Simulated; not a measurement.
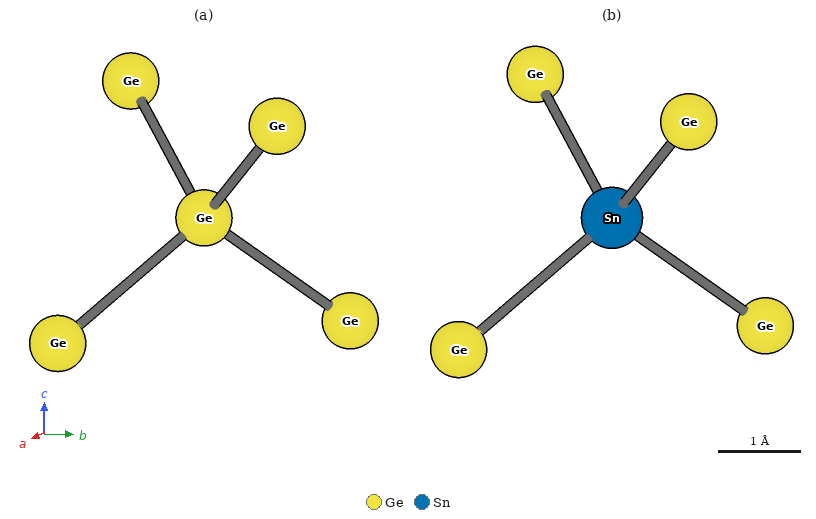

Left: perfect Ge. Right: the same region with one point defect, after relaxing the atoms in a supercell of 54 sites. A ball-and-stick model of the atoms within 3.3 Å of one point, seen slightly off an axis.

All numbers below come from DFT, PBE, plane-wave PAW, default files, scalar-relativistic, frozen cores. (plane-wave cutoff 420 eV; k-point mesh 3 × 3 × 3; occupations fermi dirac; smearing width 0.01 eV; no spin polarisation) The axes drawn are those of the host's conventional cell.

Which defect is it?

Answer. A germanium atom is replaced by tin.

The charge state of the cell is 0.

What does the relaxation do around it?

Answer. In the host the Ge atom has 4 Ge at 2.45 Å; the Sn atom ends with 4 Ge at 2.57 Å. Of the host's atoms, a germanium atom moves furthest from its site, by 0.12 Å. Relaxing the atoms from the host's sites lowers the energy by 0.38 eV.

Run time: the run behind this (54 atoms in its input) took 7.4 min on 4 threads of Arm Neoverse V1, with a peak memory of 5.4 GiB. The machine was shared with other jobs. The program was a development build.
